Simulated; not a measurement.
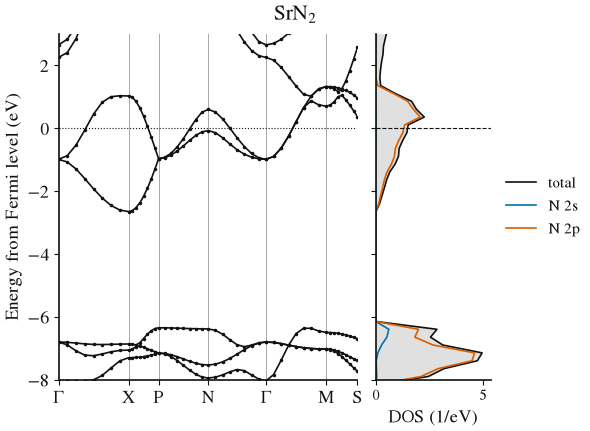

Band structure and density of states. Energies are counted from the Fermi level. The path runs straight from each named point to the next. The partial curves are projected on Löwdin-orthogonalised atomic shells; they sum to less than the total at higher energies, where shells without a projector contribute.

Structure: SrN2, space group I4/mmm, 3 atoms in the cell, a database entry, rescaled.

Level of theory: DFT with r2SCAN, PAW plane waves, no spin polarisation, 10×10×12 k mesh, 500 eV cutoff, Fermi-Dirac smearing of 0.1 eV.

Is there a gap at the Fermi level?

A metal: 2 bands cross the Fermi level along this path.

On which lines of the path do bands cross the Fermi level?

Bands cross the Fermi level on Γ–X, X–P, P–N, N–Γ and Γ–M, and not on M–S.

The atoms aren't at rest in this cell (largest force 0.9 eV/Å), so the relaxed material can differ.

The run behind this (3 atoms in its input) needed 44 s (wall time) on one thread (processor not recorded). The program was a development build.
